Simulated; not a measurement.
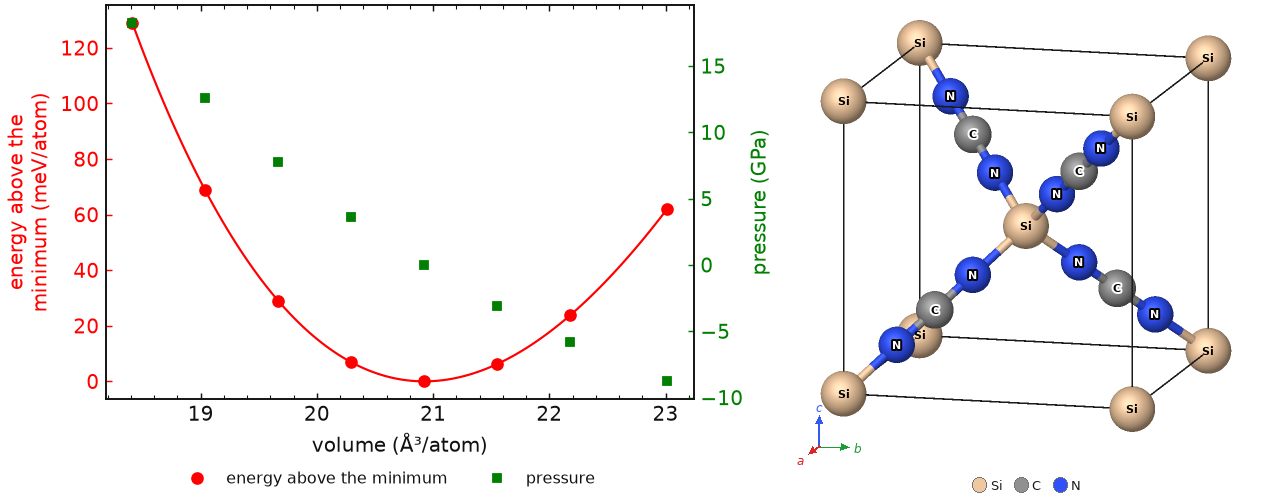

How it was computed, with an electronic-structure code: third-order Birch-Murnaghan fit to density functional energies at scaled volumes of the given relaxed cell, shape and atoms relaxed at each volume (as far as symmetry leaves them free); energies count from the fitted minimum; plane waves with PAW datasets, Γ-centred k mesh. Level: r2SCAN, no spin polarisation.

wave cutoff 500 eV; k mesh 4×4×4; occupations Gaussian; smearing width 0.02 eV.

Cell as given: a = 6.641 Å, b = 6.641 Å, c = 6.641 Å, α = 90.00°, β = 90.00°, γ = 90.00°; 14 atoms.

**Figure.** Energy above the minimum and pressure against volume for SiC₂N₄, space group Pn-3m (No. 224). The conventional cell is drawn beside the plot.

A third-order Birch–Murnaghan fit gives V0 = 20.92 Å³/atom, B0 = 111 GPa and B′ = 3.9. The energy above the minimum is 128.9 meV/atom at volume 18.412 Å³/atom and 62.1 meV/atom at 23.015 Å³/atom; the lowest computed point is at volume 20.923 Å³/atom (0.0 meV/atom). The pressure falls from 18.23 GPa at volume 18.412 Å³/atom to −8.78 GPa at 23.015 Å³/atom, and changes sign near 20.92 Å³/atom.

Wall time of the runs with 14 atoms in the input, where recorded: r2SCAN relaxation (7 runs), 35 to 47 s each; r2SCAN cell relaxation, 66 s. They ran on 4 threads of Intel Xeon at 2.5 GHz (Skylake/Cascade Lake). This isn't a like-for-like benchmark. The hosts were shared, so the times are rough. The program was a development build.
